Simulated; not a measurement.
The coordinates of a crystal:

Space group P1 (No. 1). a = 2.912 Å, b = 2.921 Å, c = 24.615 Å, α = 92.67°, β = 90.35°, γ = 119.74°
```csv
atom,site,symmetry,x,y,z
Co,1a,1,0.3607,0.7352,0.1248
Co,1a,1,0.6163,0.2419,0.8752
Co,1a,1,0.8640,0.7414,0.6250
Co,1a,1,0.1086,0.2333,0.3751
Pt,1a,1,0.0000,0.0000,0.0000
Pt,1a,1,0.2406,0.4923,0.7501
Pt,1a,1,0.4871,0.9878,0.5000
Pt,1a,1,0.7244,0.4746,0.2500
O,1a,1,0.7559,0.5294,0.3310
O,1a,1,0.0240,0.0466,0.0807
O,1a,1,0.2651,0.5393,0.8310
O,1a,1,0.5119,0.0371,0.5808
O,1a,1,0.9688,0.9462,0.9192
O,1a,1,0.2162,0.4455,0.6692
O,1a,1,0.4617,0.9381,0.4192
O,1a,1,0.6991,0.4253,0.1691
```

**Interpret the file: composition, symmetry and coordination.**

Formula: CoPtO2. The cell has no symmetry but its translations (space group P1). It is a distorted form of a rhombohedral (trigonal R) structure, space group R-3m (No. 166) within 0.25 Å: delafossite (3R) type. Cell content 4 Co, 4 Pt, 8 O; Z = 4. The polyhedra are CoO6 octahedra; they share edges. About every Co there are six O in an octahedral arrangement at 1.98 to 2.04 Å. Pt sits among two O in a linear arrangement at 1.98 to 1.99 Å. Every O atom has three Co and one Pt (1.98 to 2.04 Å to Co, 1.98 to 1.99 Å to Pt) as neighbours. Some metal-metal contacts may not be counted. The bonds build a three-dimensional framework.

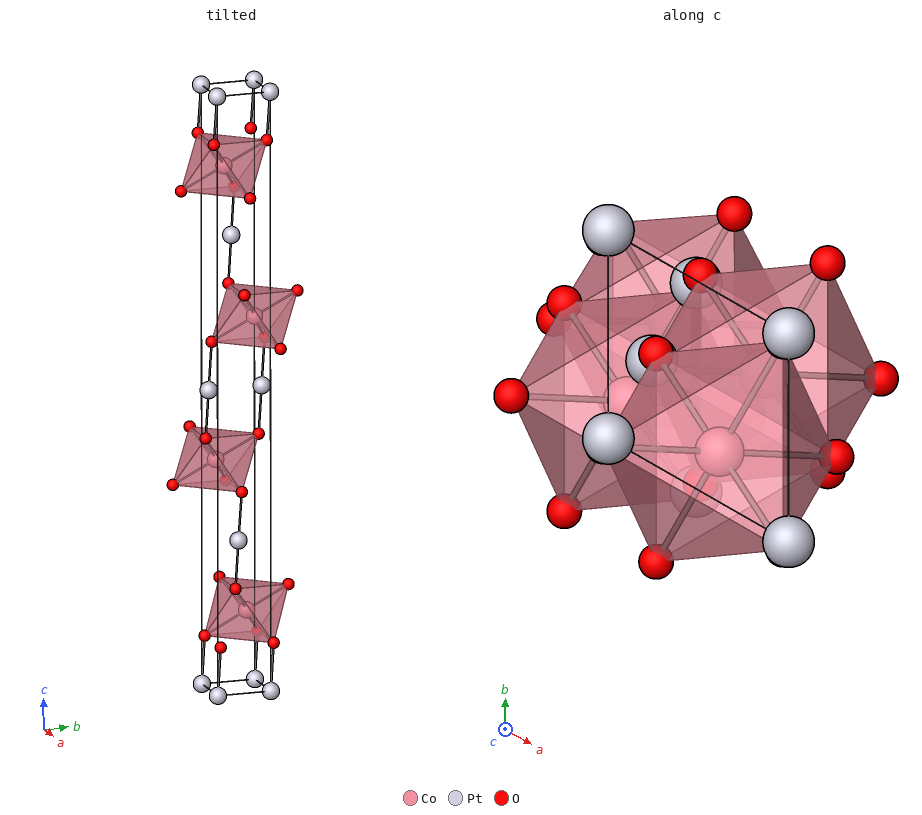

The crystal in a polyhedral representation, seen slightly off an axis and along the c axis. The parallelepiped is the unit cell. A few atoms beyond the faces are included.

Its origin is a structure listed in the Materials Project. Earlier steps of the study may have refined or changed the cell and positions. It was run through an electronic-structure code as a DFT input.

At this level of theory the cell isn't at rest (stretched, at -14 GPa and forces up to 1.9 eV/Å), so its distances can differ from those at equilibrium, the more so the softer the solid.

The run behind this (16 atoms in its input) took 26 min of wall time on one thread of Arm Neoverse V2, with a peak memory of 1.4 GiB. Launch command: `dft run input.yaml --threads 1 --pin off --max-ram 3072MiB --backend cpu --events-out ev --progress --plain --runs-dir out`. The host was shared, so the time is rough. The program was a development build.
